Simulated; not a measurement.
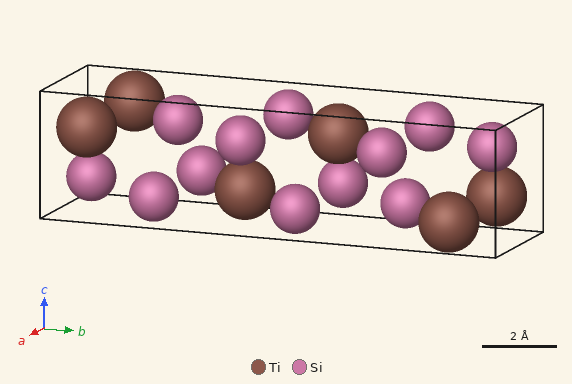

This spheres-only model is shown slightly off an axis. The lines enclose the conventional unit cell; boundary atoms appear with their images.

TiSi2, space group Cmcm (No. 63), a = 3.52 Å, b = 13.35 Å, c = 3.56 Å, α = 90.00°, β = 90.00°, γ = 90.00°.

The calculation used DFT PBEsol, scalar-relativistic, plane waves, PAW, with a basis cut at 420 eV, k-points about 0.13 Å⁻¹ apart, Gaussian smearing of 0.15 eV, no spin polarisation.

**Predict the gap.**

A metal: bands cross the Fermi level.

**State the hydrostatic pressure.**

The computed pressure is 0.0 GPa, close to zero.

The cell started as a structure listed in the Materials Project. Earlier steps of the study, as a rule a relaxation of our own, may have changed the cell and positions, so they can lie some per cent off the listed ones. It was run through an electronic-structure code as a DFT input.

A run of the PBEsol single point behind this (6 atoms in its input) took 35 s of wall time on one thread of Intel Xeon Platinum 8488C (Sapphire Rapids), with a peak memory of 1 GiB. The host was shared with other jobs. The program was a development build.
